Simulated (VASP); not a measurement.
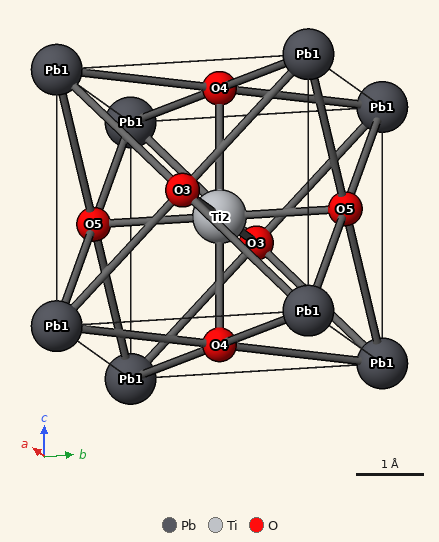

**Figure 1.** The structure (ball-and-stick view of the cell of the calculation, seen at an oblique angle; atoms are numbered from 1 in the order of the input).

# Run report: TiPbO$_{3}$, efg calculation (part 1 of 2)

The run: efg calculation of TiPbO$_{3}$ (Pm-3m, 5 atoms in the cell). Method and program: Kohn-Sham DFT of a periodic cell, BLYP with D3, VASP PAW PBE potentials, soft, no spin polarisation (VASP 6.6.1).

The structure derives from a Materials Project entry.

OSZICAR
```
N       E                     dE             d eps       ncg     rms          rms(c)
DAV:   1     0.504186905720E+03    0.50419E+03   -0.20086E+04  1048   0.175E+03
DAV:   2     0.263733178370E+01   -0.50155E+03   -0.49137E+03  1154   0.524E+02
DAV:   3    -0.452600259955E+02   -0.47897E+02   -0.47714E+02  1494   0.180E+02
DAV:   4    -0.477788861005E+02   -0.25189E+01   -0.25168E+01  1588   0.332E+01
DAV:   5    -0.479113272992E+02   -0.13244E+00   -0.13242E+00  1428   0.522E+00    0.253E+01
DAV:   6    -0.361649642948E+02    0.11746E+02   -0.87384E+01  1546   0.872E+01    0.315E+01
DAV:   7    -0.358927174306E+02    0.27225E+00   -0.19787E+01  1232   0.326E+01    0.187E+01
DAV:   8    -0.358571396474E+02    0.35578E-01   -0.30886E+00  1222   0.160E+01    0.861E+00
DAV:   9    -0.357299461332E+02    0.12719E+00   -0.98143E-01  1422   0.860E+00    0.174E+00
DAV:  10    -0.357166649033E+02    0.13281E-01   -0.10850E-01  1572   0.348E+00    0.818E-01
DAV:  11    -0.357154950637E+02    0.11698E-02   -0.24949E-02  1466   0.130E+00    0.230E-01
DAV:  12    -0.357152581255E+02    0.23694E-03   -0.26545E-03  1438   0.659E-01    0.606E-02
DAV:  13    -0.357153118575E+02   -0.53732E-04   -0.27776E-04  1284   0.142E-01    0.510E-02
DAV:  14    -0.357153073544E+02    0.45032E-05   -0.80145E-05  1422   0.738E-02    0.214E-02
DAV:  15    -0.357153065685E+02    0.78583E-06   -0.67740E-06  1434   0.347E-02    0.384E-03
DAV:  16    -0.357153066584E+02   -0.89906E-07   -0.99798E-07  1420   0.788E-03    0.160E-03
DAV:  17    -0.357153067655E+02   -0.10704E-06   -0.18843E-07  1538   0.576E-03    0.105E-03
DAV:  18    -0.357153067588E+02    0.67175E-08   -0.73558E-08  1150   0.340E-03
   1 F= -.37456484E+02 E0= -.37456484E+02  d E =-.886719-127
```

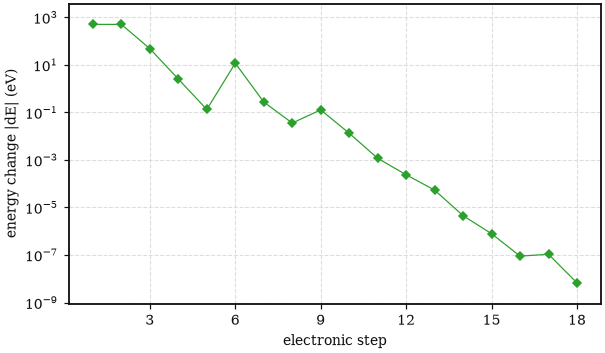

**Figure 2.** Convergence of the self-consistent field: energy change |dE| against the electronic step. It takes 18 electronic steps. The density is held fixed in the first few steps, and dE rises again when its update begins.

Parts of OUTCAR
```
SYSTEM = TiPbO3
   EDIFF = 1E-8
   ENCUT = 400
   GGA = B5
   ISIF = 2
   ISMEAR = 0
   IVDW = 11
   LASPH = .TRUE.
   LREAL = .FALSE.
   NELM = 80
   PREC = Accurate
   VDW_S6 = 1.0
   VDW_S8 = 1.682
   VDW_SR = 1.094
   VDW_SR8 = 1.0
     VDW_S6 = 1
     VDW_S8 = 1.682
     VDW_SR = 1.094
     VDW_SR8 = 1
 IVDW          = 11
 VDW_S6        =  1.00000000  s6, scaling of the dipole-dipole dispersion
 VDW_S8        =  1.68200000  s8, scaling of the dipole-quadrupole dispersion
 VDW_RADIUS    = 50.20216178  two-body interaction cutoff (in Angstroms)
 VDW_CNRADIUS  = 21.16708996  CN, coordination number cutoff (in Angstroms)

 ion  position               nearest neighbor table
   1  0.000  0.000  0.000-   3 2.81   4 2.81   5 2.81   3 2.81   5 2.81   3 2.81   4 2.81   3 2.81
                             4 2.81   5 2.81   5 2.81   4 2.81   2 3.44   2 3.44   2 3.44   2 3.44
   2  0.500  0.500  0.500-   3 1.98   4 1.98   5 1.98   4 1.98   5 1.98   3 1.98   1 3.44   1 3.44
                             1 3.44   1 3.44   1 3.44   1 3.44   1 3.44   1 3.44
   3  0.000  0.500  0.500-   2 1.98   2 1.98   1 2.81   1 2.81   1 2.81   1 2.81
   4  0.500  0.500  0.000-   2 1.98   2 1.98   1 2.81   1 2.81   1 2.81   1 2.81
   5  0.500  0.000  0.500-   2 1.98   2 1.98   1 2.81   1 2.81   1 2.81   1 2.81

  LATTYP: Found a simple cubic cell.
 ALAT       =     3.9690490000

  Lattice vectors:

 A1 = (   3.9690490000,   0.0000000000,   0.0000000000)
 A2 = (   0.0000000000,   3.9690490000,   0.0000000000)
 A3 = (   0.0000000000,   0.0000000000,   3.9690490000)

Analysis of symmetry for initial positions (statically):
=====================================================================
 Subroutine PRICEL returns:
 Original cell was already a primitive cell.

 Routine SETGRP: Setting up the symmetry group for a
 simple cubic supercell.

 Subroutine GETGRP returns: Found 48 space group operations
 (whereof 48 operations were pure point group operations)
 out of a pool of 48 trial point group operations.

The static configuration has the point symmetry O_h .

Analysis of symmetry for dynamics (positions and initial velocities):
=====================================================================
 Subroutine PRICEL returns:
 Original cell was already a primitive cell.

 Routine SETGRP: Setting up the symmetry group for a
 simple cubic supercell.

 Subroutine GETGRP returns: Found 48 space group operations
 (whereof 48 operations were pure point group operations)
 out of a pool of 48 trial point group operations.

The dynamic configuration has the point symmetry O_h .

 Subroutine INISYM returns: Found 48 space group operations
 (whereof 48 operations are pure point group operations),
 and found     1 'primitive' translations

----------------------------------------------------------------------------------------

                                     Primitive cell

  volume of cell :      62.5258

  direct lattice vectors                    reciprocal lattice vectors
     3.969049000  0.000000000  0.000000000     0.251949522  0.000000000  0.000000000
     0.000000000  3.969049000  0.000000000     0.000000000  0.251949522  0.000000000
     0.000000000  0.000000000  3.969049000     0.000000000  0.000000000  0.251949522

  length of vectors
     3.969049000  3.969049000  3.969049000     0.251949522  0.251949522  0.251949522

  position of ions in fractional coordinates (direct lattice)
     0.000000000  0.000000000  0.000000000
     0.500000000  0.500000000  0.500000000
     0.000000000  0.500000000  0.500000000
     0.500000000  0.500000000  0.000000000
     0.500000000  0.000000000  0.500000000

  ion indices of the primitive-cell ions
   primitive index   ion index
                 1           1
                 2           2
                 3           3
                 4           4
                 5           5

----------------------------------------------------------------------------------------

 KPOINTS: k-points

Automatic generation of k-mesh.
 Grid dimensions read from file:
 generate k-points for:    7    7    7

 Generating k-lattice:

  Cartesian coordinates                     Fractional coordinates (reciprocal lattice)
     0.035992789  0.000000000  0.000000000     0.142857143  0.000000000  0.000000000
     0.000000000  0.035992789  0.000000000     0.000000000  0.142857143  0.000000000
     0.000000000  0.000000000  0.035992789     0.000000000  0.000000000  0.142857143

  Length of vectors
     0.035992789  0.035992789  0.035992789

  Shift w.r.t. Gamma in fractional coordinates (k-lattice)
     0.000000000  0.000000000  0.000000000

 Subroutine IBZKPT returns following result:
 ===========================================

 Found     20 irreducible k-points:

 Following reciprocal coordinates:
            Coordinates               Weight
  0.000000  0.000000  0.000000      1.000000
  0.142857  0.000000  0.000000      6.000000
  0.285714  0.000000  0.000000      6.000000
  0.428571  0.000000  0.000000      6.000000
  0.142857  0.142857  0.000000     12.000000
  0.285714  0.142857  0.000000     24.000000
  0.428571  0.142857  0.000000     24.000000
  0.285714  0.285714  0.000000     12.000000
  0.428571  0.285714  0.000000     24.000000
  0.428571  0.428571  0.000000     12.000000
  0.142857  0.142857  0.142857      8.000000
  0.285714  0.142857  0.142857     24.000000
  0.428571  0.142857  0.142857     24.000000
  0.285714  0.285714  0.142857     24.000000
  0.428571  0.285714  0.142857     48.000000
  0.428571  0.428571  0.142857     24.000000
  0.285714  0.285714  0.285714      8.000000
  0.428571  0.285714  0.285714     24.000000
  0.428571  0.428571  0.285714     24.000000
  0.428571  0.428571  0.428571      8.000000
   k-points           NKPTS =     20   k-points in BZ     NKDIM =     20   number of bands    NBANDS=     26
   number of dos      NEDOS =    301   number of ions     NIONS =      5
   total plane-waves  NPLWV =  21952
   dimension x,y,z NGX =    28 NGY =   28 NGZ =   28
   dimension x,y,z NGXF=    56 NGYF=   56 NGZF=   56
   ions per type =               1   1   3
   NGX,Y,Z   is equivalent  to a cutoff of  11.73, 11.73, 11.73 a.u.
   NGXF,Y,Z  is equivalent  to a cutoff of  23.46, 23.46, 23.46 a.u.
 SYSTEM =  TiPbO3
   PREC   = accura    normal or accurate (medium, high low for compatibility)
   ISTART =      0    job   : 0-new  1-cont  2-samecut
   ICHARG =      2    charge: 1-file 2-atom 10-const
   ISPIN  =      1    spin polarized calculation?
   LNONCOLLINEAR =      F non collinear calculations
   LSORBIT =      F    spin-orbit coupling
   LASPH  =      T    aspherical Exc in radial PAW
   ENCUT  =  400.0 eV  29.40 Ry    5.42 a.u.   6.47  6.47  6.47*2*pi/ulx,y,z
   NELM   =     80;   NELMIN=  2; NELMDL= -5     # of ELM steps
   EDIFF  = 0.1E-07   stopping-criterion for ELM
   LREAL  =      F    real-space projection
   EDIFFG = 0.1E-06   stopping-criterion for IOM
   NSW    =      0    number of steps for IOM
   IBRION =     -1    ionic relax: 0-MD 1-quasi-New 2-CG
   NFREE  =      0    steps in history (QN), initial steepest desc. (CG)
   ISIF   =      2    stress and relaxation
   ISYM   =      2    0-nonsym 1-usesym 2-fastsym
   POTIM  = 0.5000    time-step for ionic-motion
   TEBEG  =    0.0;   TEEND  =   0.0 temperature during run
   PSTRESS=    0.0 pullay stress
   NELECT =      44.0000    total number of electrons
   NUPDOWN=      -1.0000    fix difference up-down
   EMIN   =  10.00;   EMAX   =-10.00  energy-range for DOS
   EFERMI =   0.00;   METHOD = LEGACY
   ISMEAR =     0;   SIGMA  =   0.01  broadening in eV -4-tet -1-fermi 0-gaus
   EFERMI_NEDOS =   21; number of points for ismear=-14 and -15
   IALGO  =     38    algorithm
   IMIX   =      4    mixing-type and parameters
     AMIX     =   0.40;   BMIX     =  1.00
     AMIX_MAG =   1.60;   BMIX_MAG =  1.00
  volume/ion in A,a.u.               =      12.51        84.39
  Fermi-wavevector in a.u.,A,eV,Ry     =   1.456149  2.751723 28.849399  2.120371
  Thomas-Fermi vector in A             =   2.573101
   LORBIT       =      0    0 simple, 1 ext, 2 COOP (PROOUT), +10 PAW based schemes
   GGA     = B5    functional components
   LHFCALC =     F    Hartree Fock is set to
   AEXX    =    0.0000 exact exchange contribution
   IVDW    =    11    specifies the selected vdW correction
   LEPSILON=     F    determine dielectric tensor
   LRPA    =     F    only Hartree local field effects (RPA)
 non-spin polarized calculation
 Gauss-broadening in eV      SIGMA  =   0.01
  energy-cutoff  :      400.00
  volume of cell :       62.53
 maximum number of plane-waves:      1147
 NGX is ok and might be reduce to    28
   NGX = 13   NGY = 13   NGZ = 13

 number of electron      44.0000029 magnetization

 Free energy of the ion-electron system (eV)
  ---------------------------------------------------
  ext. energy  EPLUGINS =         0.00000000
  ---------------------------------------------------
  free energy    TOTEN  =       -35.71530676 eV

  energy without entropy =      -35.71530676  energy(sigma->0) =      -35.71530676

 E-fermi :   6.7284     XC(G=0): -10.9520     alpha+bet :-14.3037

 val. band max:        6.5600627944   @ k =   0.4286   0.0000   0.0000
 cond. band min:       8.4051256349   @ k =   0.0000   0.0000   0.0000
 fundamental gap:      1.8450628405
 Fermi energy:         6.7283854095
```

Launch command: `mpirun -np 1 vasp_std > vasp.out`.
